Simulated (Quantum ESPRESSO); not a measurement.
# Run report: MnHg, fields calculation (part 2 of 3)

The same run, continued: MnHg (P1, 4 atoms in the cell); Kohn-Sham DFT of a periodic cell, PBEsol with D2, DFT+U, GBRV 1.5 PBE, spin-polarised (Quantum ESPRESSO 7.5); cutoff 612.26 eV, 4×6×2 k-mesh, fermi-dirac of 0.2 eV, collinear spins. The structure derives from an entry of the Crystallography Open Database.

Geometry of the input (Å; fractional positions):
```
4.0379  0.2094  -0.0553
0.2094  2.7312  -0.1619
-0.1114  -0.3263  7.2242
Mn 0.5025  0.5055  0.2457
Mn 0.5017  0.4963  0.7518
Hg 0.0037  0.9983  0.9988
Hg 0.9921  0.9999  0.5037
```

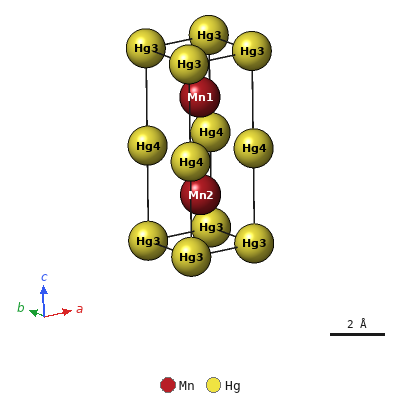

*The structure (spheres-only view of the cell of the calculation, set on other vectors, seen slightly off an axis; atoms are numbered from 1 in the order of the input). An atom can appear more than once, as a periodic image.*

## What the program printed, continued
```
     total magnetization       =     9.55 Bohr mag/cell
     absolute magnetization    =     9.82 Bohr mag/cell

     iteration #  6     ecut=    45.00 Ry     beta= 0.30
     Davidson diagonalization with overlap
     c_bands:  1 eigenvalues not converged
     ethr =  3.78E-06,  avg # of iterations =  4.2

     negative rho (up, down):  0.000E+00 8.419E-04

     total energy              =    -636.65468105 Ry
     estimated scf accuracy    <       0.00018982 Ry

     total magnetization       =     9.56 Bohr mag/cell
     absolute magnetization    =     9.85 Bohr mag/cell

     iteration #  7     ecut=    45.00 Ry     beta= 0.30
     Davidson diagonalization with overlap
     ethr =  3.52E-07,  avg # of iterations =  2.6

     negative rho (up, down):  0.000E+00 8.520E-04

     total energy              =    -636.65473366 Ry
     estimated scf accuracy    <       0.00002249 Ry

     total magnetization       =     9.56 Bohr mag/cell
     absolute magnetization    =     9.86 Bohr mag/cell

     iteration #  8     ecut=    45.00 Ry     beta= 0.30
     Davidson diagonalization with overlap
     ethr =  4.17E-08,  avg # of iterations =  3.3

     negative rho (up, down):  0.000E+00 8.608E-04

     total energy              =    -636.65474670 Ry
     estimated scf accuracy    <       0.00000448 Ry

     total magnetization       =     9.56 Bohr mag/cell
     absolute magnetization    =     9.86 Bohr mag/cell

     iteration #  9     ecut=    45.00 Ry     beta= 0.30
     Davidson diagonalization with overlap
     ethr =  8.30E-09,  avg # of iterations =  2.8

     negative rho (up, down):  0.000E+00 8.595E-04

     total energy              =    -636.65474754 Ry
     estimated scf accuracy    <       0.00000505 Ry

     total magnetization       =     9.56 Bohr mag/cell
     absolute magnetization    =     9.87 Bohr mag/cell

     iteration # 10     ecut=    45.00 Ry     beta= 0.30
     Davidson diagonalization with overlap
     ethr =  8.30E-09,  avg # of iterations =  2.0

     negative rho (up, down):  0.000E+00 8.592E-04

     total energy              =    -636.65474856 Ry
     estimated scf accuracy    <       0.00000021 Ry

     total magnetization       =     9.56 Bohr mag/cell
     absolute magnetization    =     9.87 Bohr mag/cell

     iteration # 11     ecut=    45.00 Ry     beta= 0.30
     Davidson diagonalization with overlap
     ethr =  3.96E-10,  avg # of iterations =  2.7

     negative rho (up, down):  0.000E+00 8.580E-04

     total energy              =    -636.65474874 Ry
     estimated scf accuracy    <       0.00000008 Ry

     total magnetization       =     9.56 Bohr mag/cell
     absolute magnetization    =     9.87 Bohr mag/cell

     iteration # 12     ecut=    45.00 Ry     beta= 0.30
     Davidson diagonalization with overlap
     ethr =  1.48E-10,  avg # of iterations =  2.6

     negative rho (up, down):  0.000E+00 8.575E-04

     total energy              =    -636.65474880 Ry
     estimated scf accuracy    <       0.00000005 Ry

     total magnetization       =     9.57 Bohr mag/cell
     absolute magnetization    =     9.87 Bohr mag/cell

     iteration # 13     ecut=    45.00 Ry     beta= 0.30
     Davidson diagonalization with overlap
     ethr =  9.34E-11,  avg # of iterations =  2.1

     negative rho (up, down):  0.000E+00 8.574E-04

     total energy              =    -636.65474882 Ry
     estimated scf accuracy    <          1.3E-09 Ry

     total magnetization       =     9.57 Bohr mag/cell
     absolute magnetization    =     9.87 Bohr mag/cell

     iteration # 14     ecut=    45.00 Ry     beta= 0.30
     Davidson diagonalization with overlap
     ethr =  2.36E-12,  avg # of iterations =  3.9

     negative rho (up, down):  0.000E+00 8.573E-04

     Magnetic moment per site  (integrated on atomic sphere of radius R)
     atom   1 (R=0.280)  charge= 13.3583  magn=  4.5801
     atom   2 (R=0.280)  charge= 13.3691  magn=  4.5728
     atom   3 (R=0.280)  charge=  9.8668  magn= -0.0055
     atom   4 (R=0.280)  charge=  9.8589  magn= -0.0072

     End of self-consistent calculation

     =================== HUBBARD OCCUPATIONS ===================
     ------------------------ ATOM    1 ------------------------
     Tr[ns(  1)] (up, down, total) =   4.95119  0.20587  5.15706
     Atomic magnetic moment for atom   1 =   4.74532
     SPIN  1
     eigenvalues:
       0.984  0.988  0.990  0.993  0.996
     eigenvectors (columns):
       0.403 -0.267  0.041 -0.249  0.838
       0.335  0.817 -0.173 -0.436 -0.022
      -0.262 -0.366 -0.607 -0.637 -0.151
       0.716 -0.357  0.229 -0.184 -0.524
      -0.380  0.016  0.740 -0.555 -0.013
     occupation matrix ns (before diag.):
       0.994 -0.000  0.000 -0.005  0.001
      -0.000  0.988  0.002 -0.000  0.002
       0.000  0.002  0.991  0.002  0.001
      -0.005 -0.000  0.002  0.988  0.002
       0.001  0.002  0.001  0.002  0.990
     SPIN  2
     eigenvalues:
       0.019  0.030  0.039  0.058  0.061
     eigenvectors (columns):
       0.658  0.734 -0.140  0.094  0.007
       0.009  0.046  0.565  0.478 -0.672
      -0.058  0.123  0.604  0.297  0.727
      -0.750  0.637 -0.156  0.053 -0.059
       0.011  0.196  0.522 -0.820 -0.131
     occupation matrix ns (before diag.):
       0.025  0.000  0.001  0.006 -0.003
       0.000  0.053 -0.008  0.001 -0.005
       0.001 -0.008  0.052 -0.002 -0.007
       0.006  0.001 -0.002  0.024 -0.002
      -0.003 -0.005 -0.007 -0.002  0.052
     ------------------------ ATOM    2 ------------------------
     Tr[ns(  2)] (up, down, total) =   4.94984  0.21225  5.16209
     Atomic magnetic moment for atom   2 =   4.73758
     SPIN  1
     eigenvalues:
       0.983  0.987  0.990  0.993  0.996
     eigenvectors (columns):
       0.366 -0.300 -0.047 -0.246 -0.845
       0.415  0.776  0.125 -0.457  0.031
      -0.302 -0.324  0.599 -0.651  0.141
       0.662 -0.449 -0.239 -0.192  0.515
      -0.405  0.032 -0.752 -0.519  0.006
     occupation matrix ns (before diag.):
       0.993 -0.000  0.000 -0.005  0.001
      -0.000  0.988  0.002 -0.001  0.002
       0.000  0.002  0.991  0.002  0.000
      -0.005 -0.001  0.002  0.988  0.002
       0.001  0.002  0.000  0.002  0.990
     SPIN  2
     eigenvalues:
       0.019  0.030  0.041  0.058  0.064
     eigenvectors (columns):
       0.651  0.751  0.068 -0.074 -0.050
       0.003 -0.008 -0.610 -0.086 -0.788
      -0.049  0.079 -0.617 -0.567  0.539
      -0.758  0.641  0.094 -0.024 -0.079
       0.003  0.140 -0.484  0.816  0.284
     occupation matrix ns (before diag.):
       0.026  0.001  0.000  0.006 -0.003
       0.001  0.055 -0.009  0.002 -0.006
       0.000 -0.009  0.053 -0.002 -0.004
       0.006  0.002 -0.002  0.024 -0.002
      -0.003 -0.006 -0.004 -0.002  0.054

     Number of occupied Hubbard levels =   10.3191

 ------ SPIN UP ------------

          k = 0.0000 0.0000 0.0000 (  2733 PWs)   bands (ev):

   -70.1371 -70.1281 -38.8795 -38.8696 -38.8555 -38.8476 -38.8207 -38.8132
     2.9381   3.5880   3.8965   4.1899   4.5370   4.7806   5.0320   5.0390
     5.1157   5.5623   5.5902   5.9716   6.2982   6.3357   6.3676   6.4248
     6.4546   6.5265   6.5564   6.9135   7.0941   7.1556   8.1189  13.2516
    15.4804  16.4727  17.7306  18.5796  19.0719  19.2027  21.1175  24.4293

          k =-0.0030-0.0164-0.2807 (  2738 PWs)   bands (ev):

   -70.1373 -70.1282 -38.8795 -38.8696 -38.8550 -38.8483 -38.8207 -38.8132
     3.2950   3.3920   4.2360   4.3357   4.5742   4.6509   4.6852   4.7345
     5.0576   5.0817   6.0528   6.1065   6.2658   6.2856   6.3292   6.3663
     6.4701   6.4876   6.5891   6.6415   6.7518   6.7599  11.5215  11.5545
    14.7212  14.8748  17.6670  17.7169  21.6191  21.9206  22.3628  22.4593

          k =-0.0127 0.2484 0.0110 (  2726 PWs)   bands (ev):

   -70.1327 -70.1236 -38.8777 -38.8681 -38.8548 -38.8522 -38.8474 -38.8439
     3.7431   4.3305   4.4012   4.4262   4.7157   4.8416   4.8909   5.0587
     5.1604   5.3663   5.3880   5.7054   6.0126   6.1707   6.1889   6.2549
     6.3725   6.4760   6.5229   6.5458   6.9450   7.6717   8.9384  14.2547
    16.3171  17.0449  17.8594  19.0028  19.5774  20.0191  20.4380  21.3557

          k =-0.0157 0.2320-0.2696 (  2721 PWs)   bands (ev):

   -70.1327 -70.1236 -38.8777 -38.8681 -38.8548 -38.8517 -38.8476 -38.8443
     4.1024   4.2110   4.4475   4.5878   4.6499   4.7352   4.8167   4.9604
     5.2904   5.3317   5.6178   5.6970   5.9424   5.9695   6.1146   6.2266
     6.2993   6.3766   6.4040   6.5227   6.7358   7.0161  11.9409  12.7535
    15.2371  15.8284  18.0715  18.2188  20.4891  21.7064  21.8039  22.9138

          k =-0.0255 0.4968 0.0220 (  2720 PWs)   bands (ev):

   -70.1259 -70.1168 -38.9244 -38.9171 -38.8688 -38.8587 -38.8460 -38.8382
     4.2886   4.3948   4.4569   4.5319   4.9169   4.9566   5.0772   5.1539
     5.3074   5.4719   5.6392   5.7999   5.9988   6.1687   6.2424   6.4472
     6.5041   6.5169   6.6347   6.8336   7.0938   9.1037  10.7503  14.9724
    16.3359  16.9972  18.2528  18.4809  19.4369  19.6856  20.2606  21.4802

          k =-0.0284 0.4804-0.2586 (  2719 PWs)   bands (ev):

   -70.1259 -70.1168 -38.9244 -38.9171 -38.8688 -38.8587 -38.8456 -38.8388
     4.4400   4.5024   4.5589   4.5895   4.7006   4.7623   4.9059   4.9523
     5.4206   5.5677   5.9848   6.0875   6.1237   6.1584   6.1795   6.2763
     6.4697   6.4903   6.6276   6.9696   7.1208   7.5830  13.4309  14.6895
    15.3623  16.0812  17.5560  17.8175  19.7140  20.1466  20.9048  21.1216

          k = 0.0382-0.7452-0.0331 (  2698 PWs)   bands (ev):

   -70.1235 -70.1143 -38.9563 -38.9491 -38.8658 -38.8557 -38.8426 -38.8350
     3.9638   4.0870   4.2653   4.3379   4.6748   4.8448   5.2380   5.3915
     5.4948   5.6933   5.7580   5.7773   6.0525   6.0789   6.1504   6.4222
     6.5312   6.8894   7.0751   7.3434  10.5481  10.7661  11.3564  12.7178
    13.6018  16.9345  18.3256  18.5902  18.7436  20.5783  21.1200  21.7907

          k = 0.0352-0.7616-0.3137 (  2688 PWs)   bands (ev):

   -70.1234 -70.1143 -38.9563 -38.9491 -38.8658 -38.8557 -38.8423 -38.8355
     4.2717   4.2812   4.3645   4.3925   4.5847   4.6158   4.6871   4.7221
     5.7291   5.7658   6.0556   6.1015   6.2049   6.2642   6.4996   6.5136
     6.5922   6.6211   6.8233   6.8839  10.7267  10.7796  11.4476  11.5185
    16.0877  16.2408  18.4571  18.5252  19.5372  19.6497  20.0109  20.1961

          k = 0.2514-0.0191 0.0030 (  2729 PWs)   bands (ev):

   -70.1371 -70.1281 -38.8800 -38.8701 -38.8555 -38.8477 -38.8207 -38.8132
     3.2702   3.4984   4.2134   4.4540   4.5294   4.7792   4.9154   5.0432
     5.1220   5.7438   5.9213   6.0309   6.1042   6.2284   6.2732   6.3869
     6.4181   6.6257   6.6935   6.7613   6.7827   7.8131   8.7813  10.0686
    13.5815  14.8304  16.6617  19.7274  21.9750  22.7619  23.4260  23.5831

          k = 0.2484-0.0355-0.2776 (  2733 PWs)   bands (ev):

   -70.1372 -70.1281 -38.8799 -38.8701 -38.8551 -38.8483 -38.8207 -38.8132
     3.3623   3.4616   4.3043   4.3641   4.8269   4.8661   4.9460   5.0965
     5.3822   5.4623   5.9297   5.9751   6.0183   6.2531   6.2592   6.2865
     6.3320   6.3531   6.4831   6.4946   6.7143   6.9287  11.2793  11.4403
    12.5031  12.6138  17.9021  18.3694  21.8053  22.0485  25.2157  25.4373

          k = 0.2387 0.2293 0.0140 (  2723 PWs)   bands (ev):

   -70.1326 -70.1236 -38.8780 -38.8684 -38.8548 -38.8521 -38.8475 -38.8439
     4.0318   4.2737   4.4137   4.5791   4.7031   4.7671   5.1170   5.1951
     5.2936   5.4991   5.5481   5.8094   5.8987   5.9398   6.0118   6.2099
     6.3036   6.3591   6.3808   6.3961   7.0325   8.2096   9.6533  11.4771
    14.7985  15.8058  17.1471  19.6538  21.8491  22.0867  22.8684  23.7253

          k = 0.2357 0.2129-0.2666 (  2727 PWs)   bands (ev):

   -70.1327 -70.1236 -38.8780 -38.8684 -38.8548 -38.8517 -38.8476 -38.8443
     4.1522   4.2689   4.6621   4.6870   4.8391   4.9136   4.9621   5.0803
     5.1831   5.4050   5.4417   5.5056   5.5983   5.9287   6.2512   6.3388
     6.3734   6.4037   6.5395   6.5633   6.8201   6.9626  12.1990  12.3622
    13.1244  13.7266  18.9172  19.2883  21.3915  21.6594  22.3687  23.3065

          k = 0.2259 0.4777 0.0251 (  2720 PWs)   bands (ev):

   -70.1260 -70.1169 -38.9243 -38.9170 -38.8691 -38.8590 -38.8460 -38.8382
     4.3983   4.5017   4.5373   4.6246   4.6581   4.7700   4.8713   5.1412
     5.1900   5.7862   5.9418   6.0823   6.1575   6.2140   6.2604   6.2837
     6.3520   6.3673   6.4622   6.9652   7.0106   9.4835  11.4563  13.7231
    16.5155  16.9270  18.0455  18.5725  18.7723  19.3174  20.0352  21.1156

          k = 0.2229 0.4613-0.2556 (  2720 PWs)   bands (ev):

   -70.1260 -70.1169 -38.9243 -38.9170 -38.8691 -38.8590 -38.8456 -38.8388
     4.4223   4.4536   4.6518   4.6826   4.7841   4.8141   5.0801   5.1711
     5.2776   5.3179   5.7563   5.8012   5.8430   5.9658   6.2905   6.4170
     6.4796   6.5550   6.7419   6.8746   7.6511   8.2375  13.3246  14.0868
    15.5775  16.3203  16.9300  17.8569  19.1272  20.1370  20.6659  21.3251

          k = 0.2896-0.7642-0.0301 (  2714 PWs)   bands (ev):

   -70.1235 -70.1144 -38.9563 -38.9491 -38.8661 -38.8561 -38.8427 -38.8350
     4.1762   4.2250   4.3261   4.4625   4.5473   4.5782   4.7028   4.9013
     5.5305   5.9982   6.0246   6.0767   6.1408   6.3389   6.3409   6.4685
     6.5512   6.8148   6.8790   7.1000  10.6035  11.3134  12.3731  13.7351
    13.9753  14.8774  16.4407  17.7626  18.3035  18.8897  20.1551  20.6849

          k = 0.2866-0.7807-0.3107 (  2705 PWs)   bands (ev):

   -70.1235 -70.1144 -38.9563 -38.9491 -38.8661 -38.8561 -38.8423 -38.8355
     4.1409   4.1980   4.4111   4.4590   4.5463   4.5771   4.9990   5.0721
     5.7033   5.7428   5.7577   5.9616   6.0647   6.1008   6.1308   6.2789
     6.6394   6.9455   7.1097   7.2670  10.9818  11.5900  11.9504  12.5327
    14.7652  15.5795  16.5693  17.9628  18.3863  19.4211  19.6782  20.0380

          k = 0.2768-0.5159-0.0190 (  2715 PWs)   bands (ev):

   -70.1260 -70.1169 -38.9243 -38.9170 -38.8691 -38.8591 -38.8460 -38.8382
     4.4312   4.4935   4.5769   4.6186   4.7527   4.7720   4.9444   5.1628
     5.4724   5.8351   5.9377   5.9601   6.0562   6.1114   6.2559   6.3393
     6.3766   6.4201   6.4815   6.5113   7.4347  10.3682  12.0321  12.1111
    14.5663  15.2235  16.1262  17.5173  19.8978  19.9267  22.0186  22.4592

          k = 0.2739-0.5323-0.2997 (  2713 PWs)   bands (ev):

   -70.1260 -70.1169 -38.9243 -38.9171 -38.8691 -38.8591 -38.8456 -38.8388
     4.4479   4.5197   4.6349   4.6811   4.7842   4.8881   5.0997   5.2412
     5.4314   5.4725   5.6804   5.7809   5.9654   6.0589   6.0834   6.1790
     6.4512   6.5739   6.6564   6.6862   8.2925   8.7941  12.3289  13.0850
    15.1394  15.5094  15.9306  17.3364  18.3033  19.9745  20.8915  22.8662

          k = 0.2641-0.2675-0.0080 (  2744 PWs)   bands (ev):

   -70.1326 -70.1235 -38.8781 -38.8686 -38.8548 -38.8522 -38.8475 -38.8439
     4.1348   4.2788   4.5723   4.5918   4.7886   4.8461   5.0769   5.1058
     5.3693   5.4934   5.6981   5.8249   5.8758   6.0809   6.1054   6.1914
     6.2248   6.2616   6.2843   6.4385   6.6379   8.7751   9.9844  10.5292
    13.5212  14.9515  17.7860  19.9913  20.8022  22.0227  22.4817  23.0263

          k = 0.2611-0.2839-0.2887 (  2732 PWs)   bands (ev):

   -70.1326 -70.1236 -38.8781 -38.8685 -38.8548 -38.8517 -38.8477 -38.8443
     4.1839   4.2783   4.6602   4.7155   4.9584   5.0664   5.1258   5.2133
     5.2606   5.3135   5.3586   5.4713   5.6830   5.9334   6.1684   6.2620
     6.2783   6.3673   6.5293   6.6295   6.9526   7.0300  11.2136  11.8210
    13.2356  13.9971  17.5911  18.8239  20.4703  21.8790  23.1017  23.1945

          k =-0.5028 0.0382-0.0060 (  2726 PWs)   bands (ev):

   -70.1372 -70.1281 -38.8804 -38.8706 -38.8555 -38.8477 -38.8207 -38.8131
     3.3785   3.5292   4.2214   4.7502   4.7919   4.8642   5.1413   5.3391
     5.4700   5.7696   5.8509   6.0009   6.1560   6.2025   6.2386   6.3849
     6.4119   6.4396   6.4927   6.7369   6.9475   7.3585   9.8643   9.9906
    10.1144  12.5306  19.0786  19.8732  21.2096  21.4462  26.0731  26.3411

          k =-0.5058 0.0218-0.2867 (  2730 PWs)   bands (ev):

   -70.1371 -70.1280 -38.8804 -38.8705 -38.8551 -38.8483 -38.8207 -38.8131
     3.4281   3.5122   4.4571   4.5180   4.9866   5.0533   5.1954   5.2436
     5.4099   5.4890   5.7844   5.8383   6.0202   6.0771   6.2207   6.2841
     6.6184   6.6474   6.7884   6.7964   7.3387   7.4461   8.3074   8.4370
    14.2932  14.4349  15.4177  15.5622  26.0657  26.2223  26.3958  26.5272

          k =-0.5155 0.2866 0.0050 (  2734 PWs)   bands (ev):

   -70.1326 -70.1235 -38.8785 -38.8689 -38.8548 -38.8521 -38.8475 -38.8438
     4.1359   4.3753   4.5461   4.7611   4.9660   5.0255   5.1137   5.3605
     5.3763   5.4455   5.5762   5.8402   5.8875   5.9788   6.0561   6.0738
     6.1757   6.2085   6.4983   6.5407   7.1582   8.3130   9.9223  11.3031
    11.4010  12.8713  19.4056  20.5456  21.0457  21.7962  22.4985  22.9102

          k =-0.5185 0.2702-0.2757 (  2730 PWs)   bands (ev):

   -70.1326 -70.1236 -38.8784 -38.8688 -38.8548 -38.8517 -38.8477 -38.8443
     4.2251   4.3069   4.6833   4.7946   4.9464   5.1531   5.2362   5.3122
     5.4226   5.4629   5.5477   5.6653   5.8872   5.9436   5.9713   6.0691
     6.1359   6.2236   6.2453   6.3068   7.8241   8.3305   9.3041   9.6204
    14.3615  15.5112  15.7647  16.4558  21.5374  23.0074  24.6353  25.2120

          k =-0.5282 0.5349 0.0160 (  2725 PWs)   bands (ev):

   -70.1260 -70.1169 -38.9243 -38.9170 -38.8694 -38.8594 -38.8460 -38.8383
     4.3216   4.4066   4.6513   4.7695   4.8300   4.8606   5.0368   5.2770
     5.3746   5.4277   5.5859   5.9848   6.0819   6.1579   6.2314   6.3407
     6.3831   6.4821   6.5189   6.8247   8.4808  10.1994  10.7993  13.0755
    14.1000  14.8174  16.4952  18.3458  19.2811  20.2131  20.3881  21.5773

          k =-0.5312 0.5185-0.2646 (  2715 PWs)   bands (ev):

   -70.1260 -70.1170 -38.9243 -38.9170 -38.8694 -38.8594 -38.8456 -38.8388
     4.4910   4.5634   4.6832   4.7305   4.7413   4.8463   4.9015   4.9869
     5.6884   5.7114   5.7758   5.8336   6.0603   6.1268   6.1652   6.1962
     6.3645   6.3945   6.4257   6.5175   9.0609   9.8658  11.1679  11.6960
    15.4015  16.7406  17.3516  17.4882  17.9744  18.7674  19.5633  20.2600

          k =-0.4646-0.7070-0.0391 (  2716 PWs)   bands (ev):

   -70.1237 -70.1146 -38.9563 -38.9491 -38.8665 -38.8565 -38.8428 -38.8350
     4.0029   4.1701   4.4045   4.4674   4.5204   4.6463   5.0204   5.1006
     5.2860   5.5966   5.7081   6.0304   6.1912   6.2123   6.4008   6.7694
     6.8127   6.9147   6.9759   7.2914  10.8315  12.2779  12.8892  13.5608
    14.2166  15.3321  15.9389  16.2765  17.0742  17.9556  18.5407  18.9572

          k =-0.4676-0.7234-0.3198 (  2712 PWs)   bands (ev):
```

Cost: the Quantum ESPRESSO run behind this (4 atoms in its input) needed 3.1 min of wall time on one thread of Intel Xeon Platinum 8259CL (Skylake/Cascade Lake). The host was shared with other jobs.
